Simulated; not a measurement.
## Geometry relaxation of C

- system: C (slab, 4 atoms in the cell)
- method: DFT PBE+D3(BJ), scalar-relativistic, plane waves, PAW, no spin polarisation

The structure derives from an entry of the Crystallography Open Database. The input holds or restrains some coordinates. Figures and captions count atoms from 1; the log counts them from 0 in places.

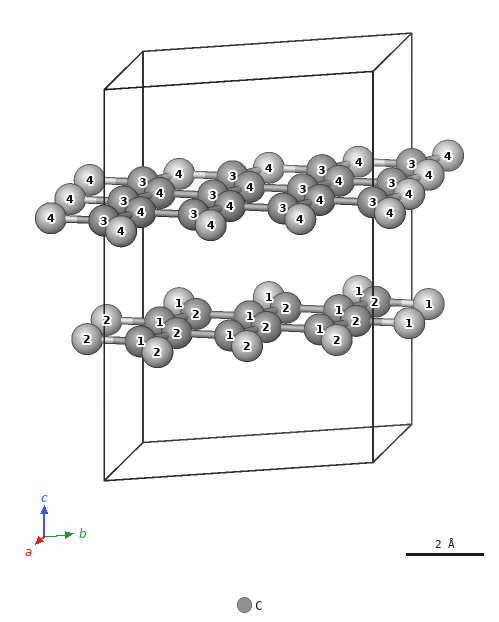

Fig. 1: The starting structure (ball-and-stick view of the 2 × 3 repeat of the cell, with the vacuum cut short, seen slightly off an axis; neighbours outside the cell are drawn fainter; atoms are numbered from 1 in the order of the input). An atom can appear more than once, as a periodic image. Near neighbours in the periodic cell (some may lie outside the picture): C has 3 C at 1.42 Å.

Results in brief:

```csv
quantity,value
outcome,converged under the restraints of the input
free energy,−1004.2205 eV
Fermi energy,0.045 eV
hardware,"4 threads of Arm Neoverse V1, 24 GiB of memory available, shared host"
wall time,1.8 min (CPU time 6.8 min)
```

Input file:
```yaml
crystal:
  lattice:
    - [2.4656677093, 0.0, 0.0]
    - [-1.2328338546, 2.1353308736, 0.0]
    - [0.0, 0.0, 17.5000661151]
  atoms:
    - { symbol: C, position: [0.6666666667, 0.3333333333, 0.2571425794] }
    - { symbol: C, position: [0.3333333333, 0.6666666667, 0.2571428988] }
    - { symbol: C, position: [1.0, 1.0, 0.4546382817] }
    - { symbol: C, position: [0.6666666667, 1.3333333333, 0.4546382816] }
basis:
  ecutwfc: 420
kpoints:
  mp_grid: { grid: [15, 15, 1] }
hamiltonian:
  xc: pbe
  dispersion: d3bj
scf:
  occupations: { method: gaussian, width: 0.1 }
output:
  forces: true
  eigenvalues: true
relax:
  adjacent_minimum: "off"
  f_tol: 0.003
  max_steps: 20
  constraints: [{ site: 1 }, { sites: [0, 2, 3], fix: xy }]
efield:
  axis: 3
  dipole_correction: true
  ramp_width: 0.04
```

Run as:
```bash
dft run input.yaml --threads 4 --pin off --max-ram 12288MiB --backend cpu --events-out ev --progress --plain --runs-dir out
```

Output:
```
Engine: dft, aarch64-unknown-linux-gnu
Pseudopotentials: kind: paw
Pseudopotential: C, paw, valence charge 4, recommended cutoff 420 eV (normal), C.paw
Functional definition: PBE
  parameter kappa = 0.804
  parameter beta = 0.06672455060314922
  exchange = pbe_x(kappa = kappa, mu = beta*pi^2/3)
  correlation = pbe_c(beta = beta)
Crystal: 4 atoms, lattice volume = 92.138 Å³
Basis set: ecut = 420 eV, 1745 PW (Γ), exchange–correlation on 36×36×240 points (8 copies of the dense FFT grid, shifted against one another)
Bands: 12, of which v1, the nominal top of the filled ones, is band 8 counted from 1 (7 counted from 0)
Symmetry: 6 space group operations
k-points: 27 of 225 (time reversal used)
Non-local potential: C, projectors of the file, l = 0: 2, l = 1: 2, l = 2: 1
PAW form: soft (Blöchl's): semilocal exchange-correlation on the pseudo side does not see the compensation charge
PAW one-centre angular grid: C, 110 points (default); XC on 64 Gauss nodes
Initial density: superposition of atomic densities (neutral atoms: chi_scale 0, normalization atom), corrected by the library's trained network
Initial wavefunctions: pseudopotential atomic-orbital guess
Functional: x = pbe(κ = 0.804, μ = 0.2195149727645171), c = pbe(β = 0.06672455060314922)
SCF iter   1: F=—  HF=-1004.219954 eV  |F-HF|=—  |Δ(HF+E_count)|=         —  Δρ=2.20e-3  dr2=5.33e-3  ethr=1.77e-3  p=0.000 e·Å  D=9.58e-6 V/Å  ΔV_dip=-0.00 eV  dr2_dipole=1.35e-8  V_vac-E_F(+/−)=4.48/4.48 eV  ⟨swp⟩=6.1  Hψ=2141  notcnv=0
efield: sawtooth ramp at fractional position 0.8359 (placed from the atoms, in the widest stretch of the axis that holds none; the zero of the levels goes with the place), width 0.0400; the density the first Hamiltonian is built on has a dipole p = 0.000 e·Å; the dipole correction subtracts the counter field D = 9.58e-6 V/Å, which shifts the + side's vacuum level by -0.00 eV against the − side's; the planar-averaged density in the ramp window peaks in size at 8.1e-5 e/Å³
preconditioner: auto → LDOS  [metal: Δε(μ)=0.000 eV  Ē_g=14.988 eV  σ=0.100 eV  W_gap=0.00  n_scr=10 (ndim 8)  ℏωp=15.5 eV  f_vac=0.593  D(μ)=0.20/eV (n_scr^D=2)  β→1.0]
SCF iter   2: F=—  HF=-1004.220705 eV  |F-HF|=—  |Δ(HF+E_count)|=   7.51e-4  Δρ=9.15e-4  dr2=2.51e-3  ethr=3.33e-5  p=-0.000 e·Å  D=-1.64e-4 V/Å  ΔV_dip=0.00 eV  dr2_dipole=8.25e-8  V_vac-E_F(+/−)=4.17/4.17 eV  ⟨swp⟩=2.3  Hψ=828  notcnv=0
SCF iter   3: F=—  HF=-1004.220021 eV  |F-HF|=—  |Δ(HF+E_count)|=   6.84e-4  Δρ=3.23e-4  dr2=3.40e-4  ethr=1.57e-5  p=0.000 e·Å  D=1.28e-4 V/Å  ΔV_dip=-0.00 eV  dr2_dipole=1.19e-7  V_vac-E_F(+/−)=4.29/4.30 eV  ⟨swp⟩=2.7  Hψ=590  notcnv=0
SCF iter   4: F=—  HF=-1004.219967 eV  |F-HF|=—  |Δ(HF+E_count)|=   5.44e-5  Δρ=7.35e-5  dr2=5.87e-6  ethr=2.13e-6  p=-0.000 e·Å  D=-2.12e-6 V/Å  ΔV_dip=0.00 eV  dr2_dipole=5.97e-10  V_vac-E_F(+/−)=4.27/4.27 eV  ⟨swp⟩=2.3  Hψ=489  notcnv=0
SCF iter   5: F=—  HF=-1004.219979 eV  |F-HF|=—  |Δ(HF+E_count)|=   1.25e-5  Δρ=1.11e-5  dr2=1.34e-7  ethr=3.67e-8  p=0.000 e·Å  D=2.66e-5 V/Å  ΔV_dip=-0.00 eV  dr2_dipole=9.15e-9  V_vac-E_F(+/−)=4.27/4.27 eV  ⟨swp⟩=2.4  Hψ=576  notcnv=0
iter 6 did not close the SCF: its close was put off until two iterations running show no level that it waits for move by more than its bar (scf_convergence_deferred on its scf_iter line)
SCF iter   6: F=-1004.219980 eV  HF=-1004.219980 eV  |F-HF|=1.19e-8  |Δ(HF+E_count)|=   1.69e-7  Δρ=5.66e-6  dr2=3.22e-8  ethr=8.40e-10  p=-0.000 e·Å  D=-1.53e-5 V/Å  ΔV_dip=0.00 eV  dr2_dipole=3.22e-9  V_vac-E_F(+/−)=4.27/4.27 eV  ⟨swp⟩=7.6  Hψ=1942  notcnv=0
iter 7 did not close the SCF: its close was put off until two iterations running show no level that it waits for move by more than its bar (scf_convergence_deferred on its scf_iter line)
SCF iter   7: F=-1004.219980 eV  HF=-1004.219980 eV  |F-HF|=1.82e-9  |Δ(HF+E_count)|=   6.25e-9  Δρ=1.13e-6  dr2=7.00e-10  ethr=2.01e-10  p=-0.000 e·Å  D=-2.43e-6 V/Å  ΔV_dip=0.00 eV  dr2_dipole=6.30e-11  V_vac-E_F(+/−)=4.27/4.27 eV  ⟨swp⟩=3.1  Hψ=1416  notcnv=0
iter 8 did not close the SCF: its close was put off until two iterations running show no level that it waits for move by more than its bar (scf_convergence_deferred on its scf_iter line)
SCF iter   8: F=-1004.219980 eV  HF=-1004.219980 eV  |F-HF|=1.19e-10  |Δ(HF+E_count)|=   2.22e-9  Δρ=5.06e-7  dr2=2.15e-10  ethr=4.38e-12  p=0.000 e·Å  D=1.50e-7 V/Å  ΔV_dip=-0.00 eV  dr2_dipole=3.18e-13  V_vac-E_F(+/−)=4.27/4.27 eV  ⟨swp⟩=1.5  Hψ=1087  notcnv=0
SCF iter   9: F=-1004.219980 eV  HF=-1004.219980 eV  |F-HF|=2.00e-11  |Δ(HF+E_count)|=  3.73e-11  Δρ=3.83e-8  dr2=1.21e-12  ethr=1.34e-12  p=0.000 e·Å  D=1.30e-7 V/Å  ΔV_dip=-0.00 eV  dr2_dipole=1.21e-13  V_vac-E_F(+/−)=4.27/4.27 eV  ⟨swp⟩=1.2  Hψ=1019  notcnv=0
SCF 1 converged in 9 iterations: F = -1004.219980 eV  dr2 = 1.21e-12
  greatest PAW one-centre occupation: 0.672 electrons in one spin orbital (limit 2), on the C atom at site 0 (counted from 0), in its partial waves of l = 0
relax step   1: F+E_penalty+E_count = -1004.21997962 eV  Δ(F+E_penalty+E_count) = +0.000e0 eV  max|allowed force component| = 1.624e-2 eV/Å  Δτ_max = 0.0000 Å  (9 SCF iters, dr2 threshold 2.25e-7 eV, accepted)
Initial density: handed on by an earlier stage of this run
Initial wavefunctions: those handed on with the density
iter 1 solved again at ethr=7.95e-4 eV; its pass at ethr=3.10e-3 eV (dr2=1.27e-1 eV) is discarded
SCF iter   1: F=—  HF=-1004.258990 eV  |F-HF|=—  |Δ(HF+E_count)|=         —  Δρ=1.31e-2  dr2=1.28e-1  ethr=7.95e-4  p=0.000 e·Å  D=1.17e-7 V/Å  ΔV_dip=-0.00 eV  dr2_dipole=3.46e-3  V_vac-E_F(+/−)=4.28/4.28 eV  ⟨swp⟩=1.0  Hψ=1906  notcnv=0
efield: sawtooth ramp at fractional position 0.8359 (handed on by an earlier solve), width 0.0400; the density the first Hamiltonian is built on has a dipole p = 0.000 e·Å; the dipole correction subtracts the counter field D = 1.17e-7 V/Å, which shifts the + side's vacuum level by -0.00 eV against the − side's; the planar-averaged density in the ramp window peaks in size at 1.8e-7 e/Å³
preconditioner: auto → LDOS  [metal: Δε(μ)=0.001 eV  Ē_g=14.979 eV  σ=0.100 eV  W_gap=0.00  n_scr=10 (ndim 8)  ℏωp=15.5 eV  f_vac=0.601  D(μ)=0.20/eV (n_scr^D=2)  β→1.0]
SCF iter   2: F=—  HF=-1004.269774 eV  |F-HF|=—  |Δ(HF+E_count)|=   1.08e-2  Δρ=7.36e-3  dr2=1.63e-1  ethr=7.95e-4  p=0.021 e·Å  D=4.11e-2 V/Å  ΔV_dip=-0.72 eV  dr2_dipole=1.55e-2  V_vac-E_F(+/−)=3.55/4.27 eV  ⟨swp⟩=3.2  Hψ=936  notcnv=0
SCF iter   3: F=—  HF=-1004.220939 eV  |F-HF|=—  |Δ(HF+E_count)|=   4.88e-2  Δρ=1.23e-3  dr2=2.64e-3  ethr=7.95e-4  p=-0.002 e·Å  D=-4.16e-3 V/Å  ΔV_dip=0.07 eV  dr2_dipole=2.25e-4  V_vac-E_F(+/−)=4.37/4.30 eV  ⟨swp⟩=2.8  Hψ=722  notcnv=0
SCF iter   4: F=—  HF=-1004.220398 eV  |F-HF|=—  |Δ(HF+E_count)|=   5.41e-4  Δρ=4.32e-4  dr2=1.47e-4  ethr=1.65e-5  p=-0.001 e·Å  D=-1.77e-3 V/Å  ΔV_dip=0.03 eV  dr2_dipole=1.84e-5  V_vac-E_F(+/−)=4.29/4.26 eV  ⟨swp⟩=2.3  Hψ=544  notcnv=0
SCF iter   5: F=—  HF=-1004.220375 eV  |F-HF|=—  |Δ(HF+E_count)|=   2.32e-5  Δρ=1.49e-4  dr2=1.80e-5  ethr=9.20e-7  p=-0.000 e·Å  D=-5.61e-4 V/Å  ΔV_dip=0.01 eV  dr2_dipole=2.89e-6  V_vac-E_F(+/−)=4.29/4.28 eV  ⟨swp⟩=2.1  Hψ=523  notcnv=0
SCF iter   6: F=—  HF=-1004.220421 eV  |F-HF|=—  |Δ(HF+E_count)|=   4.67e-5  Δρ=4.92e-5  dr2=3.24e-6  ethr=1.13e-7  p=0.000 e·Å  D=1.83e-4 V/Å  ΔV_dip=-0.00 eV  dr2_dipole=3.89e-7  V_vac-E_F(+/−)=4.28/4.28 eV  ⟨swp⟩=2.1  Hψ=501  notcnv=0
SCF iter   7: F=—  HF=-1004.220422 eV  |F-HF|=—  |Δ(HF+E_count)|=   9.18e-7  Δρ=1.07e-5  dr2=1.07e-7  ethr=2.02e-8  p=0.000 e·Å  D=4.26e-5 V/Å  ΔV_dip=-0.00 eV  dr2_dipole=2.87e-8  V_vac-E_F(+/−)=4.28/4.28 eV  ⟨swp⟩=2.3  Hψ=477  notcnv=0
iter 8 did not close the SCF: its close was put off until two iterations running show no level that it waits for move by more than its bar (scf_convergence_deferred on its scf_iter line)
SCF iter   8: F=-1004.220423 eV  HF=-1004.220423 eV  |F-HF|=2.05e-8  |Δ(HF+E_count)|=   3.05e-7  Δρ=2.20e-6  dr2=5.07e-9  ethr=1.03e-10  p=-0.000 e·Å  D=-1.04e-5 V/Å  ΔV_dip=0.00 eV  dr2_dipole=8.07e-10  V_vac-E_F(+/−)=4.28/4.28 eV  ⟨swp⟩=9.0  Hψ=1877  notcnv=0
iter 9 did not close the SCF: its close was put off until two iterations running show no level that it waits for move by more than its bar (scf_convergence_deferred on its scf_iter line)
SCF iter   9: F=-1004.220423 eV  HF=-1004.220423 eV  |F-HF|=1.03e-10  |Δ(HF+E_count)|=   2.33e-8  Δρ=5.46e-7  dr2=3.01e-10  ethr=3.17e-11  p=0.000 e·Å  D=1.48e-7 V/Å  ΔV_dip=-0.00 eV  dr2_dipole=3.79e-11  V_vac-E_F(+/−)=4.28/4.28 eV  ⟨swp⟩=3.3  Hψ=1461  notcnv=0
iter 10 did not close the SCF: its close was put off until two iterations running show no level that it waits for move by more than its bar (scf_convergence_deferred on its scf_iter line)
SCF iter  10: F=-1004.220423 eV  HF=-1004.220423 eV  |F-HF|=4.71e-11  |Δ(HF+E_count)|=  2.22e-10  Δρ=1.97e-7  dr2=2.42e-11  ethr=1.88e-12  p=0.000 e·Å  D=2.90e-6 V/Å  ΔV_dip=-0.00 eV  dr2_dipole=1.43e-14  V_vac-E_F(+/−)=4.28/4.28 eV  ⟨swp⟩=1.9  Hψ=1084  notcnv=0
SCF iter  11: F=-1004.220423 eV  HF=-1004.220423 eV  |F-HF|=4.00e-11  |Δ(HF+E_count)|=  2.07e-11  Δρ=4.43e-8  dr2=8.67e-13  ethr=1.00e-12  p=0.000 e·Å  D=3.10e-6 V/Å  ΔV_dip=-0.00 eV  dr2_dipole=1.09e-14  V_vac-E_F(+/−)=4.28/4.28 eV  ⟨swp⟩=1.5  Hψ=793  notcnv=0
SCF 2 converged in 11 iterations: F = -1004.220423 eV  dr2 = 8.67e-13
relax step   2: F+E_penalty+E_count = -1004.22042267 eV  Δ(F+E_penalty+E_count) = -4.431e-4 eV  max|allowed force component| = 1.413e-2 eV/Å  Δτ_max = 0.0800 Å  (11 SCF iters, accepted)
SCF iter   1: F=—  HF=-1004.223404 eV  |F-HF|=—  |Δ(HF+E_count)|=         —  Δρ=3.61e-3  dr2=9.83e-3  ethr=5.97e-4  p=0.000 e·Å  D=3.04e-6 V/Å  ΔV_dip=-0.00 eV  dr2_dipole=2.97e-4  V_vac-E_F(+/−)=4.28/4.28 eV  ⟨swp⟩=2.7  Hψ=1088  notcnv=0
efield: sawtooth ramp at fractional position 0.8359 (handed on by an earlier solve), width 0.0400; the density the first Hamiltonian is built on has a dipole p = 0.000 e·Å; the dipole correction subtracts the counter field D = 3.04e-6 V/Å, which shifts the + side's vacuum level by -0.00 eV against the − side's; the planar-averaged density in the ramp window peaks in size at 1.0e-7 e/Å³
preconditioner: auto → LDOS  [metal: Δε(μ)=0.002 eV  Ē_g=14.936 eV  σ=0.100 eV  W_gap=0.01  n_scr=10 (ndim 8)  ℏωp=15.5 eV  f_vac=0.596  D(μ)=0.20/eV (n_scr^D=2)  β→1.0]
SCF iter   2: F=—  HF=-1004.224343 eV  |F-HF|=—  |Δ(HF+E_count)|=   9.39e-4  Δρ=2.09e-3  dr2=1.36e-2  ethr=6.14e-5  p=-0.006 e·Å  D=-1.18e-2 V/Å  ΔV_dip=0.21 eV  dr2_dipole=1.47e-3  V_vac-E_F(+/−)=4.48/4.28 eV  ⟨swp⟩=2.4  Hψ=879  notcnv=0
SCF iter   3: F=—  HF=-1004.220460 eV  |F-HF|=—  |Δ(HF+E_count)|=   3.88e-3  Δρ=3.40e-4  dr2=1.18e-4  ethr=6.14e-5  p=0.000 e·Å  D=3.24e-4 V/Å  ΔV_dip=-0.01 eV  dr2_dipole=4.14e-6  V_vac-E_F(+/−)=4.26/4.27 eV  ⟨swp⟩=2.1  Hψ=533  notcnv=0
SCF iter   4: F=—  HF=-1004.220454 eV  |F-HF|=—  |Δ(HF+E_count)|=   6.16e-6  Δρ=1.41e-4  dr2=1.63e-5  ethr=7.39e-7  p=0.000 e·Å  D=2.63e-4 V/Å  ΔV_dip=-0.00 eV  dr2_dipole=2.79e-7  V_vac-E_F(+/−)=4.28/4.28 eV  ⟨swp⟩=2.3  Hψ=542  notcnv=0
SCF iter   5: F=—  HF=-1004.220485 eV  |F-HF|=—  |Δ(HF+E_count)|=   3.12e-5  Δρ=3.82e-5  dr2=8.10e-7  ethr=1.02e-7  p=0.000 e·Å  D=1.30e-4 V/Å  ΔV_dip=-0.00 eV  dr2_dipole=1.51e-7  V_vac-E_F(+/−)=4.27/4.28 eV  ⟨swp⟩=2.1  Hψ=511  notcnv=0
SCF iter   6: F=—  HF=-1004.220485 eV  |F-HF|=—  |Δ(HF+E_count)|=   1.39e-7  Δρ=1.30e-5  dr2=1.85e-7  ethr=5.06e-9  p=-0.000 e·Å  D=-3.62e-5 V/Å  ΔV_dip=0.00 eV  dr2_dipole=1.74e-8  V_vac-E_F(+/−)=4.28/4.28 eV  ⟨swp⟩=2.1  Hψ=501  notcnv=0
iter 7 did not close the SCF: its close was put off until two iterations running show no level that it waits for move by more than its bar (scf_convergence_deferred on its scf_iter line)
SCF iter   7: F=-1004.220485 eV  HF=-1004.220485 eV  |F-HF|=1.36e-8  |Δ(HF+E_count)|=   6.14e-8  Δρ=2.53e-6  dr2=3.69e-9  ethr=7.80e-11  p=-0.000 e·Å  D=-7.01e-6 V/Å  ΔV_dip=0.00 eV  dr2_dipole=5.97e-10  V_vac-E_F(+/−)=4.28/4.28 eV  ⟨swp⟩=6.7  Hψ=1978  notcnv=0
iter 8 did not close the SCF: its close was put off until two iterations running show no level that it waits for move by more than its bar (scf_convergence_deferred on its scf_iter line)
SCF iter   8: F=-1004.220485 eV  HF=-1004.220485 eV  |F-HF|=6.38e-10  |Δ(HF+E_count)|=   1.49e-8  Δρ=5.12e-7  dr2=1.84e-10  ethr=2.31e-11  p=0.000 e·Å  D=2.11e-7 V/Å  ΔV_dip=-0.00 eV  dr2_dipole=2.45e-12  V_vac-E_F(+/−)=4.28/4.28 eV  ⟨swp⟩=3.4  Hψ=1345  notcnv=0
iter 9 did not close the SCF: its close was put off until two iterations running show no level that it waits for move by more than its bar (scf_convergence_deferred on its scf_iter line)
SCF iter   9: F=-1004.220485 eV  HF=-1004.220485 eV  |F-HF|=4.10e-11  |Δ(HF+E_count)|=  6.63e-10  Δρ=1.35e-7  dr2=1.34e-11  ethr=1.15e-12  p=-0.000 e·Å  D=-5.99e-7 V/Å  ΔV_dip=0.00 eV  dr2_dipole=6.82e-14  V_vac-E_F(+/−)=4.28/4.28 eV  ⟨swp⟩=1.6  Hψ=985  notcnv=0
SCF iter  10: F=-1004.220485 eV  HF=-1004.220485 eV  |F-HF|=1.14e-12  |Δ(HF+E_count)|=  4.15e-11  Δρ=6.31e-8  dr2=3.02e-12  ethr=1.00e-12  p=-0.000 e·Å  D=-8.09e-7 V/Å  ΔV_dip=0.00 eV  dr2_dipole=4.82e-15  V_vac-E_F(+/−)=4.28/4.28 eV  ⟨swp⟩=1.7  Hψ=800  notcnv=0
SCF 3 converged in 10 iterations: F = -1004.220485 eV  dr2 = 3.02e-12
  greatest PAW one-centre occupation: 0.672 electrons in one spin orbital (limit 2), on the C atom at site 3 (counted from 0), in its partial waves of l = 0
relax step   3: F+E_penalty+E_count = -1004.22048507 eV  Δ(F+E_penalty+E_count) = -6.240e-5 eV  max|allowed force component| = 1.829e-3 eV/Å  Δτ_max = 0.0218 Å  (10 SCF iters, accepted)
```

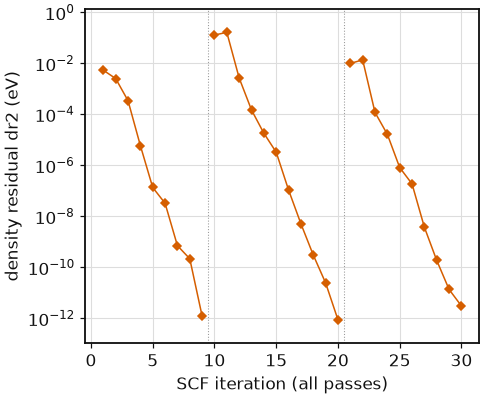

Fig. 2: Convergence of the self-consistent field: density residual dr2 against the SCF iteration. The dotted lines part the SCF passes of the relaxation: geometry steps, rejected trials and re-solves on a re-selected basis. The passes take 9, 11 and 10 iterations.

```
SCF converged after 10 iterations
Free energy (F): -1004.220485 eV
Harris-Foulkes:  -1004.220485 eV  (|F-HF|=1.14e-12)
Internal energy: -1004.219482 eV  (E = F + TS)
E sigma→0 (E₀):  -1004.219984 eV
Entropy (-TS):   -0.001003 eV (-0.251 meV/atom)
Fermi energy:    0.045341 eV
Dipole field:    D = -0.000001 V/Å  (p = -0.000000 e·Å, saw-weighted, corrected)
Work function:   Φ+ = 4.2759 eV   Φ− = 4.2759 eV
Levels:          The Fermi level and band energies are counted from a zero that moves with the ramp; work functions are not
--- Per-component energies (eV) ---
  E_band       = -145.460987
  E_kinetic    = 363.480332
  E_local      = -6077.620589  (includes V_loc(G=0)·N_el)
  E_nonlocal   = 109.180411
  E_hartree    = 2862.170207
  E_xc         = -191.945278
  E_vxc        = -237.636917  (∫ρ·V_xc dr)
  E_paw        = -397.368189  (= ΣΔE_a)
  E_vpaw       = -27.204657  (= ΣTr[D̂ρ^β])
  E_aug_tail   = 0.000029  (compensation charges beyond the density's cutoff)
  E_efield     = 0.000000  (sawtooth field / dipole correction)
  E_vefield    = -0.000000  (∫n·V_field dr)
  E_ewald      = 2328.359002
  E_disp       = -0.475407  (pairwise vdW)
  E_smearing   = -0.001003  (= −TS)
  E_closure    = -0.000000  (closes the sum)
  Σ components = -1004.220485   (vs F -1004.220485, Δ=0.00e0)
--- Forces (eV/Å), atoms counted from 1 ---
  atom   1  C      0.00000000     0.00000000     0.00182885
  atom   2  C     -0.00000000    -0.00000000    -0.00112591
  atom   3  C      0.00000000     0.00000000    -0.00092152
  atom   4  C      0.00000000    -0.00000000     0.00022209
  max |Σ_I F_I| component: 3.53e-6 eV/Å
--- Band table (eV; the first three rows and the last of 27) ---
  k-point 0: bands = ["-19.5347", "-19.3983", "-8.0128", "-7.0999", "-2.9886", "-2.9886", "-2.9809", "-2.9809", "3.4457", "3.9000", "4.8004", "6.5590"]
  k-point 1: bands = ["-19.4293", "-19.2938", "-7.8855", "-6.9764", "-3.4162", "-3.4036", "-3.2127", "-3.2018", "3.5873", "4.0427", "4.9435", "6.7005"]
  k-point 2: bands = ["-19.1138", "-18.9810", "-7.5055", "-6.6083", "-4.5495", "-4.5269", "-3.7788", "-3.7632", "4.0120", "4.4702", "5.3728", "7.1239"]
  k-point 26: bands = ["-12.5898", "-12.5450", "-12.5449", "-12.5044", "-10.5099", "-10.5099", "-0.2589", "0.0453", "0.0453", "0.3666", "10.6256", "10.6257"]
--- Relaxed structure (3 steps of the walk, 3 accepted, 0 SCFs on fresh bases) ---
  F+E_penalty+E_count = -1004.22048507 eV   max|allowed force component| = 1.829e-3 eV/Å
  atoms:
    - { symbol: C, position: [0.6666666666666667, 0.33333333333333326, 0.25716991896085184] }
    - { symbol: C, position: [0.3333333333333333, 0.6666666666666666, 0.2571428988] }
    - { symbol: C, position: [1.0, 0.9999999999999999, 0.45134681496946566] }
    - { symbol: C, position: [0.6666666666666666, 1.3333333333333333, 0.4513128138150466] }
```
